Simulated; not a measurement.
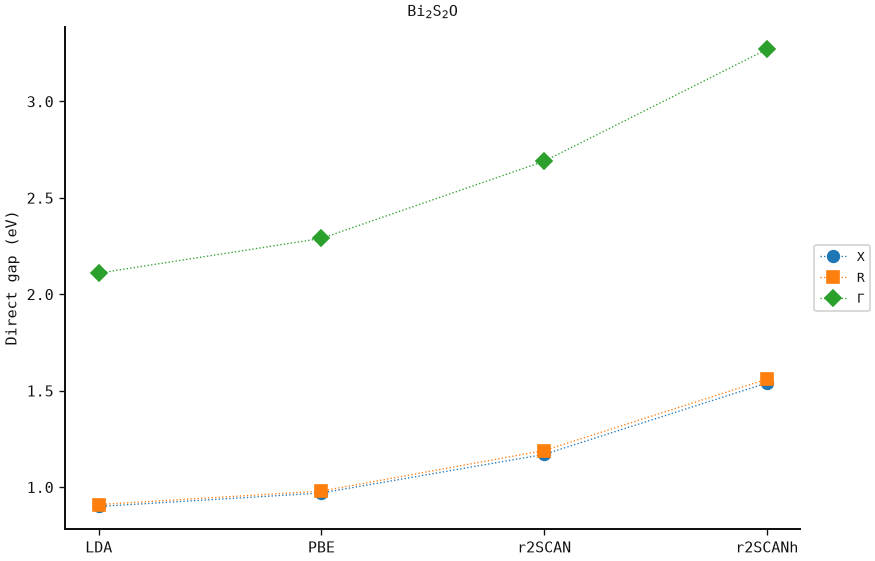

Direct gap at each named k point, by several methods on one cell of Bi$_{2}$S$_{2}$O, space group P4/nmm (No. 129), 10 atoms in the cell, relaxed with r2SCAN+rVV10; a = 3.949 Å, c = 13.908 Å (tetragonal axes). All runs are without spin-orbit coupling and carry no moments. In some of the methods the smallest gap is indirect or lies off these points.

| method | program | X (eV) | R (eV) | Γ (eV) |
| --- | --- | --- | --- | --- |
| LDA | unnamed code | 0.90 | 0.91 | 2.11 |
| PBE | unnamed code | 0.97 | 0.98 | 2.29 |
| r2SCAN | unnamed code | 1.17 | 1.19 | 2.69 |
| r2SCANh | unnamed code | 1.54 | 1.56 | 3.27 |

Question: One method is left out: HSE06. Predict its row. It was run as: HSE06, built-in PAW set, 4×4×2 k mesh, 420 eV cutoff, fixed occupations.

Answer: Exact exchange opens the gap over the semilocal values shown, the highest of which is 1.17 eV (r2SCAN) at X. HSE06 gives 1.37 eV at X, 1.38 eV at R and 3.18 eV at Γ, which is +0.40 eV from PBE at X.

Question: Does HSE06 open these direct gaps by one amount over PBE?

Answer: The shifts are +0.40 eV at X, +0.40 eV at R and +0.89 eV at Γ, and at points that aren't plotted +0.93 eV (Z), +0.94 eV (M) and +0.97 eV (A): over the named points that both runs hold, a spread of 0.57 eV on a mean of 0.76 eV, so one shift doesn't describe them.

Question: How do the methods rank at X?

Answer: From low to high: LDA 0.90, PBE 0.97, r2SCAN 1.17, HSE06 1.37, r2SCANh 1.54 eV.

Settings. LDA: built-in PAW set, 6×6×2 k mesh, 420 eV cutoff, fixed occupations. PBE: built-in PAW set, 6×6×2 k mesh, 420 eV cutoff, Fermi-Dirac smearing of 0.02 eV. r2SCAN: built-in PAW set, 6×6×2 k mesh, 500 eV cutoff, fixed occupations. r2SCANh: built-in PAW set, 4×4×2 k mesh, 500 eV cutoff, fixed occupations.

These are five of the 6 methods that were run on this cell. Spin-orbit coupling is left out, which matters for Bi. The cell comes from a database of computed structures, and whether it is the stable form of this composition wasn't checked. LDA, r2SCAN, HSE06 and r2SCANh: the PAW data sets were made with another functional. HSE06 and r2SCANh: the k mesh is thin for exact exchange. Over all k points computed the smallest gap is 0.81 eV in LDA, 1.10 eV in r2SCAN, 1.30 eV in HSE06 and 1.47 eV in r2SCANh.

Wall times with 10 atoms in the input: LDA single point, 5.3 s; PBE band structure, 11 s; r2SCAN single point, 12 s; HSE06 single point, 3.3 min; r2SCANh single point, 4 min. They ran on 4 threads of Arm Neoverse V1. Launch command: `dft run input.yaml --threads 4 --pin off --max-ram 7372MiB --backend cpu --events-out ev --progress --plain --runs-dir out`. This isn't a like-for-like benchmark. The hosts were shared, so the times are rough. The program was a development build.
